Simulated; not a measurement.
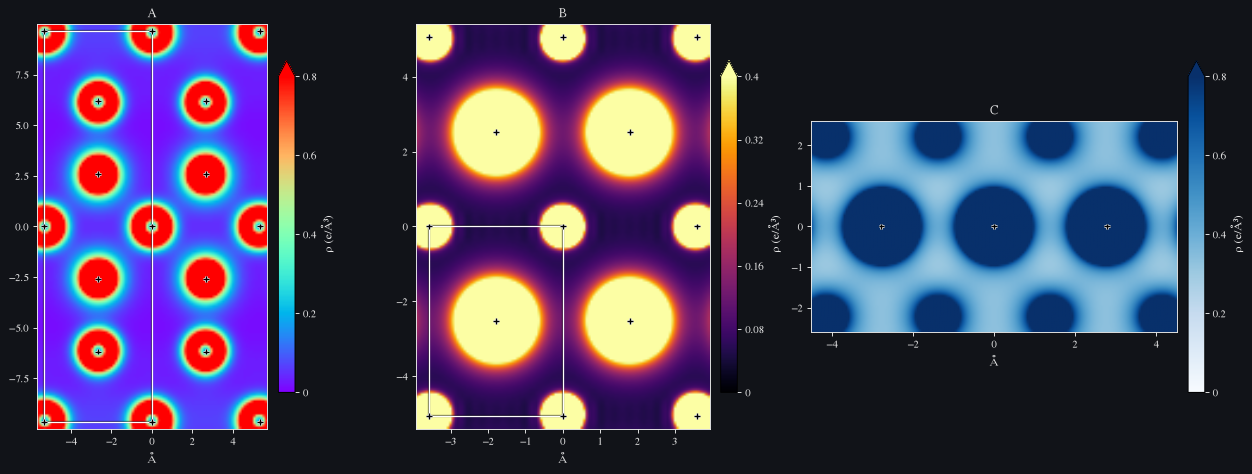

The valence electron density of 3 systems, each on a plane through atoms (crosses mark nuclei in the plane).

Level of theory: DFT PBE, scalar-relativistic, plane waves, PAW.

System 1: Re, the (010) plane of the conventional cell. Space group P6₃/mmc; computed without spin polarisation.

```yaml
crystal:
  lattice:
    - [2.77489, 0.00000, 0.00000]
    - [-1.38745, 2.40313, 0.00000]
    - [0.00000, 0.00000, 4.48413]
  atoms:
    - { symbol: Re, position: [0.33333, 0.66667, 0.75000] }
    - { symbol: Re, position: [0.66667, 0.33333, 0.25000] }
```

System 2: LiPb, the (101̄) plane of the conventional cell. Space group Pm-3m; computed without spin polarisation.

```xyz
2
Lattice="2.5277 -1.4593 -2.0645 0.0000 2.9187 -2.0645 2.5277 1.4593 2.0645" Properties=species:S:1:pos:R:3 pbc="T T T"
Li    2.5277    1.4593   -1.0323
Pb    0.0000    0.0000    0.0000
```

System 3: Ba₂Bi, the (100) plane of the conventional cell. Space group I4/mmm; a cell that goes back to a database of computed crystals (as listed there, or changed since), not necessarily the ambient phase.

```
CELL_PARAMETERS angstrom
5.35020 0.00000 0.00000
0.00000 5.35020 0.00000
0.00000 0.00000 19.27702
ATOMIC_POSITIONS crystal
Ba 0.50000 0.00000 0.00000
Ba 0.00000 0.50000 0.50000
Ba 0.50000 0.50000 0.17966
Ba 0.00000 0.00000 0.67966
Ba 0.00000 0.00000 0.32034
Ba 0.50000 0.50000 0.82034
Ba 0.00000 0.50000 0.00000
Ba 0.50000 0.00000 0.50000
Bi 0.50000 0.50000 0.36607
Bi 0.00000 0.00000 0.86607
Bi 0.00000 0.00000 0.13393
Bi 0.50000 0.50000 0.63393
```

> Which map belongs to which system?

Panel A is system 3, Ba₂Bi: the plane holds Ba and Bi. Ba–Bi (3.59 Å): ρ at the midpoint is about 0.12 e/Å³. Panel B is system 2, LiPb: the plane holds Li and Pb. Li–Pb (3.10 Å): ρ at the midpoint is about 0.13 e/Å³. Panel C is system 1, Re: the plane holds Re. Re–Re (2.77 Å): the density is about 0.41 e/Å³ at the midpoint.

Time and hardware: 3 timed runs behind this (PBE cell relaxation; inputs of 2 to 6 atoms) took 16 to 91 s of wall time each, on 2 to 4 threads of Arm Neoverse V1. Launch command of the longest: `dft run input.yaml --threads 4 --pin off --max-ram 10240MiB --backend cpu --events-out ev --progress --plain --runs-dir out`. The hosts were shared, so the times are rough. The program was a development build.
